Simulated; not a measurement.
Single-point calculation of CrTe

System: CrTe (P6₃/mmc, 4 atoms in the cell).
Method: DFT PBE, scalar-relativistic, plane waves, PAW, spin-polarised.

The structure derives from an entry of the Crystallography Open Database. It belongs to a series of runs on one base structure; here: large parallel starting moments. Figures and captions count atoms from 1; the log counts them from 0 in places.

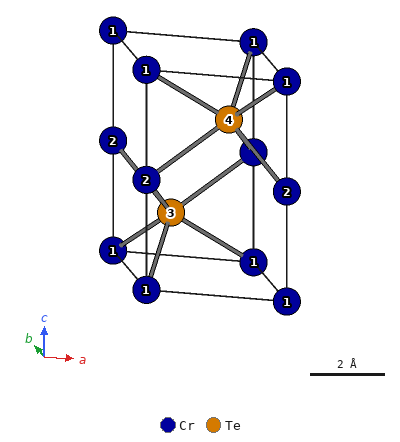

Figure 1. The input geometry (ball-and-stick view of the cell of the calculation, seen slightly off an axis; atoms are numbered from 1 in the order of the input). Near neighbours in the crystal (not all of them lie inside the picture): Cr has 6 Te at 2.77 Å; Te has 6 Cr at 2.77 Å.

Input file
```yaml
crystal:
  lattice:
    - [3.9810012417, 0.0, 0.0]
    - [-1.9905006208, 3.4476482078, 0.0]
    - [0.0, 0.0, 6.211]
  atoms:
    - { symbol: Cr, position: [0.0, 0.0, 0.0], spin: 4.5 }
    - { symbol: Cr, position: [0.0, 0.0, 0.5], spin: 4.5 }
    - { symbol: Te, position: [0.3333333333, 0.6666666667, 0.25] }
    - { symbol: Te, position: [0.6666666667, 0.3333333333, 0.75] }
basis:
  ecutwfc: 420
kpoints:
  mp_grid: { grid: [12, 12, 8] }
hamiltonian:
  xc: pbe
scf:
  occupations: { method: gaussian, width: 0.1 }
  lower_state_search: "off"
output:
  forces: true
  stress: true
  eigenvalues: true
  populations: true
  write_density: true
  write_potential: true
  elf: true
  volumetric_format: npy
magnetization:
  spin_polarized: true
```

Run on 1 thread of Arm Neoverse V2, 24 GiB of memory available, shared host.

Launch command:
```bash
dft run input.yaml --threads 1 --pin off --max-ram 2560MiB --backend cpu --events-out ev --progress --plain --runs-dir out
```

The program's output
```
Engine: dft, aarch64-unknown-linux-gnu
Pseudopotentials: kind: paw
Pseudopotential: Cr, paw, valence charge 14, recommended cutoff 420 eV (normal), Cr.paw
Pseudopotential: Te, paw, valence charge 16, recommended cutoff 420 eV (normal), Te.paw
Functional definition: PBE
  parameter kappa = 0.804
  parameter beta = 0.06672455060314922
  exchange = pbe_x(kappa = kappa, mu = beta*pi^2/3)
  correlation = pbe_c(beta = beta)
Crystal: 4 atoms, lattice volume = 85.247 Å³
Basis set: ecut = 420 eV, 1701 PW (Γ), exchange–correlation on 54×54×90 points (8 copies of the dense FFT grid, shifted against one another)
Bands: 42, of which v1, the nominal top of the filled ones, is band 30 counted from 1 (29 counted from 0)
Symmetry: 24 space group operations
Space group: P63/mmc (ITA 194), of the structure as read, at distance tolerance 4.4e-5 Å
Magnetic group: BNS 194.263 (UNI 1493), of the structure as read, at distance tolerance 4.4e-5 Å
k-points: 95 of 1152
Non-local potential: Cr, projectors of the file, l = 0: 3, l = 1: 2, l = 2: 3, l = 3: 1
Non-local potential: Te, projectors of the file, l = 0: 2, l = 1: 2, l = 2: 2, l = 3: 2
PAW form: soft (Blöchl's): semilocal exchange-correlation on the pseudo side does not see the compensation charge
PAW one-centre angular grid: Cr, 590 points (default); XC on 64 Gauss nodes
PAW one-centre angular grid: Te, 590 points (default); XC on 64 Gauss nodes
Initial density: superposition of atomic densities (chi_scale 0.1, normalization cell)
Starting moments: Σ|m| = 9 μB on 2 of 4 sites
Initial wavefunctions: pseudopotential atomic-orbital guess
Functional: x = pbe(κ = 0.804, μ = 0.2195149727645171), c = pbe(β = 0.06672455060314922)
SCF iter   1: F=—  HF=-20716.150039 eV  |F-HF|=—  |Δ(HF+E_count)|=         —  Δρ=6.96e-2 (↑6.96e-2 ↓1.62e-2)  dr2=5.61e0  dr2_m=9.15e-1  M=7.191 μB ∫|m|=7.450 μB  β_m=0.30  ethr=3.10e-3  ⟨swp⟩=7.5  Hψ=32711  notcnv=0  defer=9
preconditioner: auto → Kerker (q_TF=auto, 2.573 Å⁻¹)  [metal: Δε(μ)=0.004 eV  Ē_g=8.569 eV  σ=0.100 eV  W_gap=0.02  n_scr=22 (ndim 8)  ℏωp=19.7 eV  f_vac=0.000  D(μ)=3.61/eV (n_scr^D=34)]
spin=Collinear: Kerker preconditioning applied to the charge; magnetization (m = ρ↑ − ρ↓) channel mixes plain (no charge-response kernel on spin).
SCF iter   2: F=—  HF=-20715.352369 eV  |F-HF|=—  |Δ(HF+E_count)|=   7.98e-1  Δρ=2.73e-2 (↑2.73e-2 ↓1.45e-2)  dr2=6.64e-1  dr2_m=2.50e-1  M=7.486 μB ∫|m|=7.865 μB  β_m=0.30  ethr=3.10e-3  ⟨swp⟩=2.3  Hψ=12228  notcnv=0  defer=624
Mixer restart at iter 2: flushing history
spin-set hold released at iteration 2 (the charge has settled, or the pull on large starting moments outlasts its swing): the magnetisation degrees of freedom join the quasi-Newton model from the next iteration; the mixer history was flushed
SCF iter   3: F=—  HF=-20715.328632 eV  |F-HF|=—  |Δ(HF+E_count)|=   2.37e-2  Δρ=1.66e-2 (↑1.66e-2 ↓1.18e-2)  dr2=2.38e-1  dr2_m=1.08e-1  M=7.440 μB ∫|m|=7.850 μB  β_m=0.56  ethr=1.11e-3  ⟨swp⟩=2.0  Hψ=8690  notcnv=0  defer=624
SCF iter   4: F=—  HF=-20715.356520 eV  |F-HF|=—  |Δ(HF+E_count)|=   2.79e-2  Δρ=7.59e-3 (↑7.59e-3 ↓4.41e-3)  dr2=4.53e-2  dr2_m=2.05e-2  M=7.262 μB ∫|m|=7.696 μB  β_m=0.58  ethr=3.97e-4  ⟨swp⟩=2.4  Hψ=11847  notcnv=0  defer=624
SCF iter   5: F=—  HF=-20715.364077 eV  |F-HF|=—  |Δ(HF+E_count)|=   7.56e-3  Δρ=2.19e-3 (↑1.10e-3 ↓2.19e-3)  dr2=1.25e-2  dr2_m=4.33e-4  M=7.197 μB ∫|m|=7.647 μB  β_m=0.79  ethr=7.55e-5  ⟨swp⟩=2.1  Hψ=10949  notcnv=0  defer=624
SCF iter   6: F=—  HF=-20715.364027 eV  |F-HF|=—  |Δ(HF+E_count)|=   4.99e-5  Δρ=1.35e-3 (↑1.35e-3 ↓4.82e-4)  dr2=2.22e-3  dr2_m=1.95e-4  M=7.159 μB ∫|m|=7.589 μB  β_m=0.90  ethr=2.09e-5  ⟨swp⟩=1.8  Hψ=8961  notcnv=0  defer=624
SCF iter   7: F=—  HF=-20715.363857 eV  |F-HF|=—  |Δ(HF+E_count)|=   1.70e-4  Δρ=1.97e-4 (↑1.97e-4 ↓1.58e-4)  dr2=1.36e-4  dr2_m=3.47e-6  M=7.163 μB ∫|m|=7.594 μB  β_m=0.95  ethr=3.70e-6  ⟨swp⟩=1.9  Hψ=9063  notcnv=0  defer=624
SCF iter   8: F=—  HF=-20715.363892 eV  |F-HF|=—  |Δ(HF+E_count)|=   3.48e-5  Δρ=5.68e-5 (↑5.68e-5 ↓5.04e-5)  dr2=1.83e-5  dr2_m=5.09e-8  M=7.163 μB ∫|m|=7.593 μB  β_m=0.97  ethr=2.26e-7  ⟨swp⟩=2.0  Hψ=9820  notcnv=0  defer=624
SCF iter   9: F=—  HF=-20715.363899 eV  |F-HF|=—  |Δ(HF+E_count)|=   6.30e-6  Δρ=2.03e-5 (↑2.03e-5 ↓1.53e-5)  dr2=1.47e-6  dr2_m=3.22e-8  M=7.162 μB ∫|m|=7.592 μB  β_m=0.95  ethr=3.05e-8  ⟨swp⟩=2.6  Hψ=11504  notcnv=0  defer=624
SCF iter  10: F=—  HF=-20715.363899 eV  |F-HF|=—  |Δ(HF+E_count)|=   2.26e-7  Δρ=9.08e-6 (↑9.08e-6 ↓4.10e-6)  dr2=1.35e-7  dr2_m=9.93e-9  M=7.162 μB ∫|m|=7.592 μB  β_m=0.98  ethr=2.46e-9  ⟨swp⟩=2.1  Hψ=11317  notcnv=0  defer=624
SCF iter  11: F=-20715.363899 eV  HF=-20715.363899 eV  |F-HF|=4.58e-10  |Δ(HF+E_count)|=   1.51e-8  Δρ=9.52e-7 (↑9.52e-7 ↓9.06e-7)  dr2=3.42e-9  dr2_m=1.39e-10  M=7.162 μB ∫|m|=7.592 μB  ethr=1.67e-10  ⟨swp⟩=14.0  Hψ=46953  notcnv=0
SCF 1 converged in 11 iterations: F = -20715.363899 eV  dr2 = 3.42e-9
  greatest PAW one-centre occupation: 1.000 electrons in one spin orbital (limit 2), on the Cr atom at site 1 (counted from 0), in its partial waves of l = 0
```

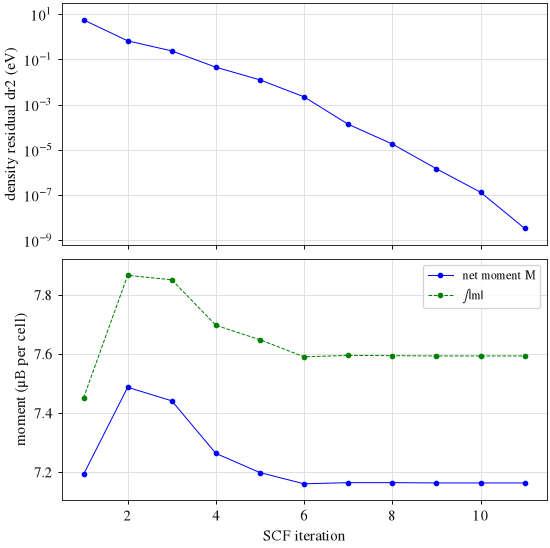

Figure 2. Convergence of the self-consistent field: density residual dr2 and magnetic moment against the SCF iteration. The residual falls at every step. The net moment starts and ends at 7.2 μB per cell.

```
SCF converged after 11 iterations
Magnetization: 7.1622 μB (33.5811 up, 26.4189 down)
Absolute magnetization: 7.6004 μB (∫|ρ↑−ρ↓|, with the PAW one-centre terms)
Spin contamination: 0.1568 ħ² per cell (⟨S²⟩ above its minimum at these occupations)
Per-site moments (μB) at R_I (Å): [(3.348215659328685, 1.144181823695146), (3.3482156593286843, 1.144181823695146), (-0.07735826392699516, 1.144181823695146), (-0.07735826392699505, 1.144181823695146)]
Free energy (F): -20715.363899 eV
Harris-Foulkes:  -20715.363899 eV  (|F-HF|=4.58e-10)
Internal energy: -20715.349712 eV  (E = F + TS)
E sigma→0 (E₀):  -20715.356805 eV
Entropy (-TS):   -0.014187 eV (-3.547 meV/atom)
Fermi energy:    13.375453 eV
--- Per-component energies (eV) ---
  E_band       = -854.660164
  E_kinetic    = 1050.824245
  E_local      = -5267.515313  (includes V_loc(G=0)·N_el)
  E_nonlocal   = -448.824242
  E_hartree    = 2815.035840
  E_xc         = -526.540406
  E_vxc        = -562.829817  (∫ρ·V_xc dr)
  E_paw        = -11726.749930  (= ΣΔE_a)
  E_vpaw       = -1256.387085  (= ΣTr[D̂ρ^β])
  E_aug_tail   = 0.000357  (compensation charges beyond the density's cutoff)
  E_ewald      = -6611.580263
  E_smearing   = -0.014187  (= −TS)
  E_closure    = 0.000000  (closes the sum)
  Σ components = -20715.363899   (vs F -20715.363899, Δ=0.00e0)
--- Forces (eV/Å), atoms counted from 1 ---
  atom   1  Cr     0.00000000    -0.00000000    -0.00000000
  atom   2  Cr     0.00000000    -0.00000000     0.00000000
  atom   3  Te    -0.00000000    -0.00000000    -0.00000000
  atom   4  Te     0.00000000     0.00000000     0.00000000
  max |Σ_I F_I| component: 8.10e-18 eV/Å
--- Stress (GPa, compression-positive) ---
        4.868314       0.000000      -0.000000
        0.000000       4.868314       0.000000
       -0.000000       0.000000       2.640577
  P = ⅓ Tr σ = 4.1257 GPa (41.257 kbar)
--- Band table (eV; the first three rows and the last of 190) ---
  k-point 0 ↑: bands = ["-59.5534", "-59.5483", "-30.9795", "-30.9795", "-30.9731", "-30.9731", "-30.9332", "-30.8660", "-24.1526", "-24.1526", "-24.1481", "-24.1481", "-24.1458", "-24.1458", "-24.1444", "-24.1444", "-24.1343", "-24.1324", "-0.3425", "1.5473", "6.3813", "9.2300", "9.2300", "10.5174", "11.1291", "11.1291", "11.3609", "11.3609", "12.1801", "12.1801", "12.3098", "12.3098", "12.9255", "13.1986", "15.3855", "15.3855", "15.8093", "16.5608", "18.3202", "18.3202", "20.7127", "20.7127"]
  k-point 1 ↑: bands = ["-59.5532", "-59.5485", "-30.9793", "-30.9793", "-30.9734", "-30.9734", "-30.9306", "-30.8686", "-24.1523", "-24.1523", "-24.1480", "-24.1480", "-24.1459", "-24.1459", "-24.1447", "-24.1447", "-24.1342", "-24.1324", "-0.2930", "1.4304", "6.5868", "9.2761", "9.2761", "10.4951", "11.1548", "11.1548", "11.1585", "11.1585", "11.9574", "11.9574", "12.6124", "12.7315", "12.7315", "13.0734", "15.3238", "15.3238", "15.9484", "16.8875", "18.3485", "18.3485", "20.3578", "20.3578"]
  k-point 2 ↑: bands = ["-59.5526", "-59.5490", "-30.9786", "-30.9786", "-30.9741", "-30.9741", "-30.9234", "-30.8759", "-24.1514", "-24.1514", "-24.1478", "-24.1478", "-24.1461", "-24.1461", "-24.1456", "-24.1456", "-24.1340", "-24.1326", "-0.1465", "1.1356", "7.1432", "9.4131", "9.4131", "10.3109", "10.7458", "10.7458", "11.2294", "11.2294", "11.7984", "11.7984", "12.0748", "12.7663", "13.2950", "13.2950", "15.1361", "15.1361", "16.3090", "17.4907", "18.4380", "18.4380", "19.7720", "19.7720"]
  k-point 94 ↓: bands = ["-56.1491", "-56.1491", "-27.6113", "-27.6113", "-27.5952", "-27.5952", "-27.5926", "-27.5926", "-24.1626", "-24.1626", "-24.1620", "-24.1620", "-24.1610", "-24.1610", "-24.1599", "-24.1599", "-24.1507", "-24.1507", "1.5711", "1.5711", "7.8971", "7.8971", "8.3116", "8.3116", "10.5697", "10.5697", "14.2797", "14.2797", "14.5243", "14.5243", "15.1156", "15.1156", "15.3702", "15.3702", "16.9669", "16.9669", "18.1630", "18.1630", "19.0659", "19.0659", "21.5384", "21.5384"]
--- Löwdin populations: 4 sites ---
  site symbol       q [e]    m [muB]
     0     Cr     13.6396     3.6760
     1     Cr     13.6396     3.6760
     2     Te     16.2144    -0.1313
     3     Te     16.2144    -0.1313
  spilling = 0.004867 (of n_electrons = 60.000000)
```

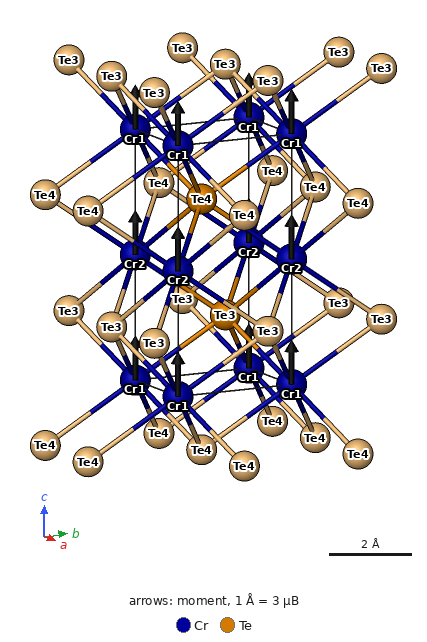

Figure 3. Magnetic moments of the sites as black arrows (ball-and-stick view of the cell of the calculation, seen slightly off an axis; neighbours outside the cell are drawn fainter; atoms are numbered from 1 in the order of the input); small moments hardly show. The run is collinear, so the axis drawn is arbitrary. Site moments: Cr1, Cr2 (3.35 μB); Te3, Te4 (−0.08 μB). They are counted near the atoms and needn't add up to the moment of the cell.

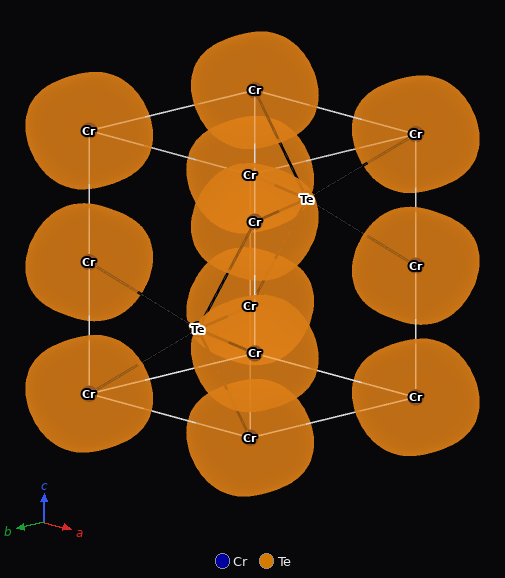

Figure 4. Isosurfaces of the magnetisation density (up minus down) at +0.05 (orange) and −0.05 e/Å³ (purple), seen at an oblique angle. Sticks mark near contacts. The outline is the cell set on symmetry axes. The cell of the calculation (4 atoms) carries 7.2 μB net. Only one sign reaches the isovalue. Core electrons are frozen (PAW), so the fields are smoothed inside the atomic spheres.

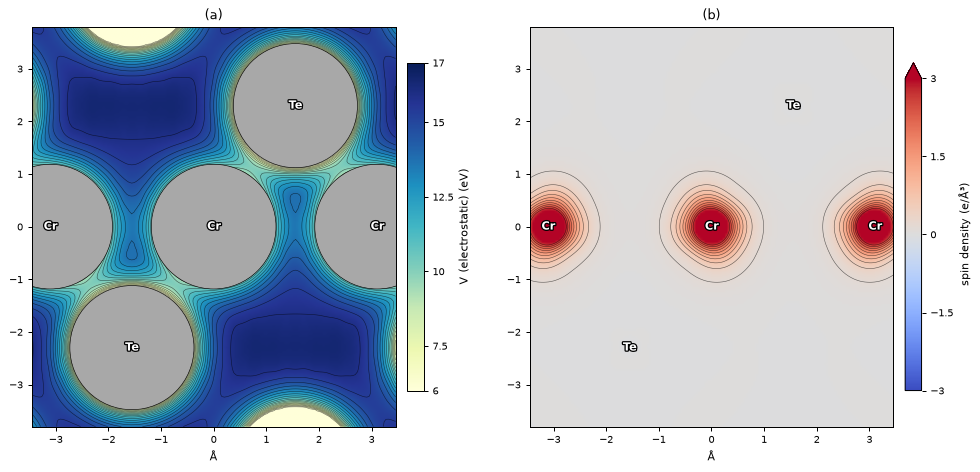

Figure 5. (a) electrostatic potential (local pseudopotential plus Hartree) felt by an electron; (b) spin density (up minus down) on the (110) plane of the conventional cell. Grey discs, where drawn, cover atomic cores. Atoms in the plane: Cr and Te. The cell of the calculation (4 atoms) carries 7.2 μB net. Outside the cores the potential energy rises away from the atoms and is highest about 2.4 Å from the nearest atoms; outside the discs it spans about 10 eV, and its zero is arbitrary.

Results in brief

| quantity | value |
| --- | --- |
| outcome | converged |
| space group (tolerance 0.01 Å) | P6₃/mmc (194) |
| electrons treated | 60 |
| free energy | −20715.3639 eV |
| Fermi energy | 13.375 eV |
| gap on the k-point mesh | none (metallic) |
| net moment of the cell | 7.16 μB |
| integrated absolute moment | 7.60 μB |
| pressure | 4.13 GPa |
| largest force (length of the vector) | under 0.001 eV/Å |
| wall time | 44 s |
| peak memory | 0.67 GiB |
